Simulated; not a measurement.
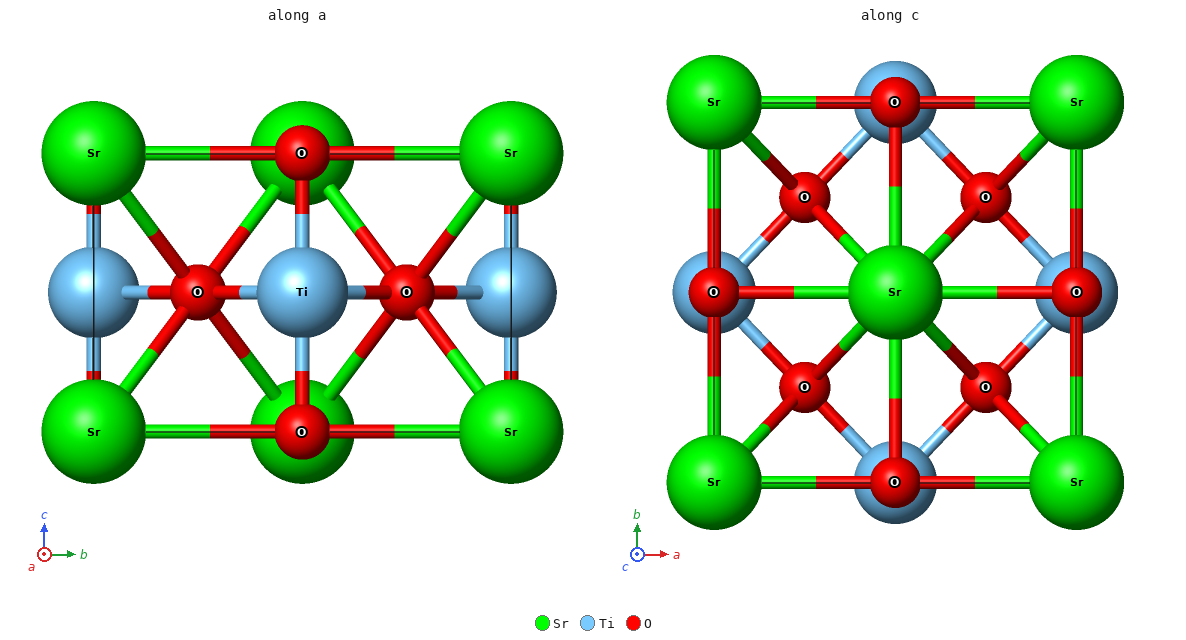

Ball-and-stick representation of a periodic structure, projected along the a axis and along the c axis. Atoms at the boundary of the conventional unit cell (the box) are drawn once for each face, edge or corner they touch.

SrTiO3, space group Cmmm (No. 65), a = 5.53 Å, b = 5.80 Å, c = 3.87 Å, α = 90.00°, β = 90.00°, γ = 90.00°.

Run with DFT PBE, scalar-relativistic, plane waves, PAW and these settings: 420 eV cutoff, k-points about 0.26 Å⁻¹ apart, Gaussian smearing of 0.02 eV, no spin polarisation.

### What does the calculation say: metal or gapped?

A semiconductor at this level, with a gap of 1.70 eV, indirect; the smallest direct gap is 1.98 eV.

### What is the pressure at this volume?

The computed pressure is -2.5 GPa (stretched: it would shrink). The stress isn't hydrostatic: its largest component is 10.1 GPa in size.

The initial geometry was a measured structure from the Crystallography Open Database. The cell was then strained or its atoms displaced on purpose. It was run through an electronic-structure code as a DFT input.

Time and hardware: the PBE single point behind this (10 atoms in its input) needed 68 s of wall time on 8 threads of Intel Xeon at 2.5 GHz (Skylake/Cascade Lake), with a peak memory of 0.81 GiB. The host was shared, and the program was a development build.
